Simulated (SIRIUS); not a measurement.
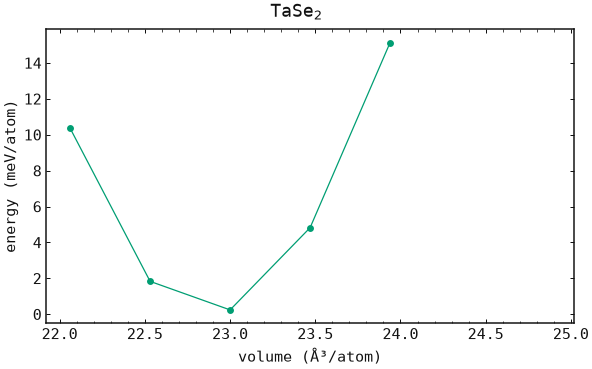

The figure shows the energy against volume for TaSe₂, space group P-3m1 (No. 164).

Starting cell:
```
Ta Se
1.0
     3.50985    0.00000    0.00000
    -1.75492    3.03962    0.00000
     0.00000    0.00000    6.59960
Ta Se
1 2
Cartesian
  0.0000 0.0000 0.0000
  0.0000 2.0264 1.6275
  1.7549 1.0132 4.9721
```

How it was computed, with SIRIUS 7.12.0: all-electron LAPW DFT, no spin polarisation; energies at scaled volumes of the given cell, shape and fractions fixed, counted from the fit's minimum, third-order Birch-Murnaghan fit. Level: PBEsol.

k mesh 9×9×4; occupations Fermi–Dirac; smearing width 0.05 eV; potentials all electron FP LAPW; program settings basis apw+lo standard, gk cutoff 3.73 1/bohr, pw cutoff 20 1/bohr.

The points at volume 24.41 Å³/atom and 24.88 Å³/atom are left out of the plot. What values does the calculation give there?

```json
{"volume (Å³/atom)": "24.41", "energy (meV/atom)": "30.63"}
{"volume (Å³/atom)": "24.88", "energy (meV/atom)": "50.54"}
```

Limits of the calculation: shape and atomic fractions are frozen while scaling, which makes layered, chain and framework solids too stiff.

Timing: the PBEsol equation of state behind this (3 atoms in its input) took 28 min of wall time on one thread of Arm Neoverse V2. The host was shared, so the time is rough.
